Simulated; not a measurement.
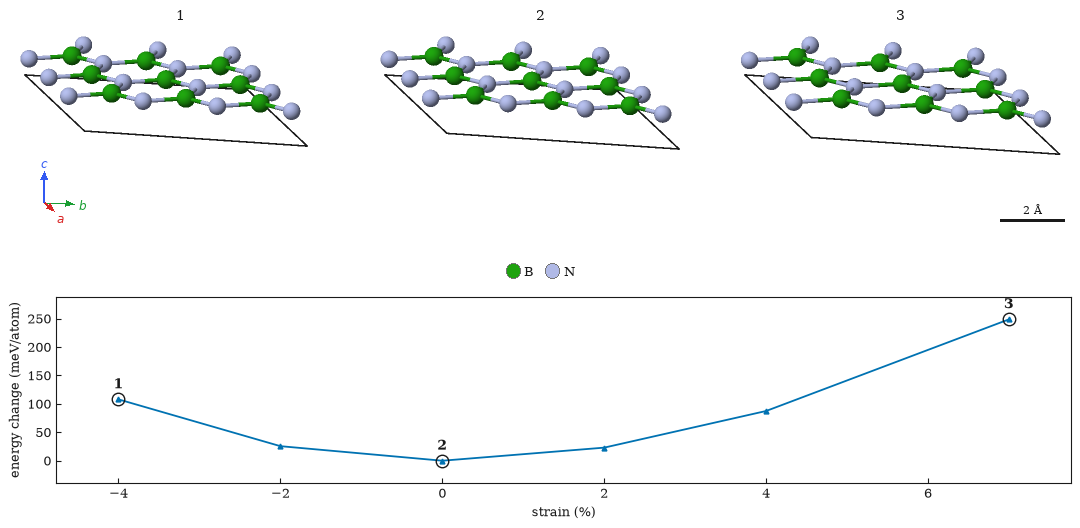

Members of a series of calculations on a slab of composition BN (cut from the Fmm2 phase), marked on the first curve. A ball-and-stick model of the 3 × 3 repeat of the cell, outlined in the plane, without the vacuum, seen slightly off an axis.

Method: DFT PBE+D3(BJ), scalar-relativistic, plane waves, PAW. (plane-wave cutoff 420 eV; k-point mesh 10 × 10 × 1; occupations gaussian; smearing width 0.02 eV; no spin polarisation)

**Which kind of strain is it, and how does the structure respond?**

A sheet under strain in its plane, biaxially. 1 (strain −4.0 %): energy change 108 meV/atom. 2 (strain 0.0 %): energy change 0.0 meV/atom. 3 (strain 7.0 %): energy change 249 meV/atom. The rest compares 1 with 3. In the plane the drawn cell goes a 7.225 → 8.053 Å (+11.5 %), b 7.225 → 8.053 Å (+11.5 %). Among the bonded contacts that change: B–N 1.390 → 1.550 Å.

Wall-clock times with 2 atoms in the input, where recorded: PBE+D3(BJ) relaxation (5 runs), 11 to 14 s each; PBE+D3(BJ) cell relaxation, 23 s. They ran on one thread (processor not recorded). The times give a sense of scale, and aren't a controlled comparison. The program was a development build.
